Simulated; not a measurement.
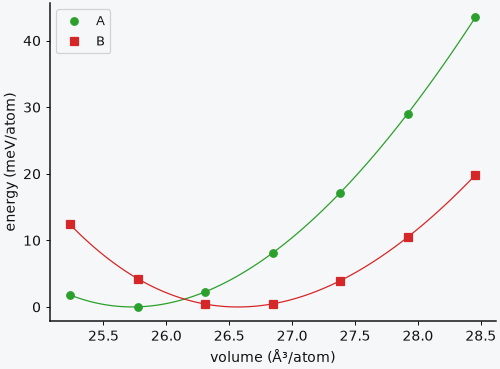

The figure compares two calculations of the energy against volume, each curve from its own zero. The first is for GaSe, space group R3m (No. 160).

The cell holds 4 atoms.

How it was computed, with an electronic-structure code: all-electron LAPW DFT, no spin polarisation; energies at scaled volumes of the given cell, shape and fractions fixed, counted from the fit's minimum, third-order Birch-Murnaghan fit. Level: PBEsol.

- k mesh: 8×8×8
- occupations: Fermi–Dirac
- smearing width: 0.05 eV
- potentials: all electron LAPW, scalar relativistic
- program settings: basis error eV/atom 0.002

In the second, the level changes from PBEsol to LDA.

Q: Which of A and B is the second calculation, and what did the change do?

A: A. The equilibrium volume falls from 26.57 to 25.73 Å³/atom (−3.2 %) and the bulk modulus rises from 53.8 to 58.2 GPa (+8.2 %).

For both, limits of the calculation: the atomic fractions, and in a volume scan the shape, are frozen while scaling, which makes layered, chain and framework solids too stiff.

V0 and the bulk modulus come from third-order Birch–Murnaghan fits.

Wall times with 4 atoms in the input: LDA equation of state, 4.9 min; PBEsol equation of state, 5.7 min. They ran on 2 threads of Intel Xeon 6975P-C (Granite Rapids). Each time covers all that its run computed. The hosts were shared with other jobs. The program was a development build.
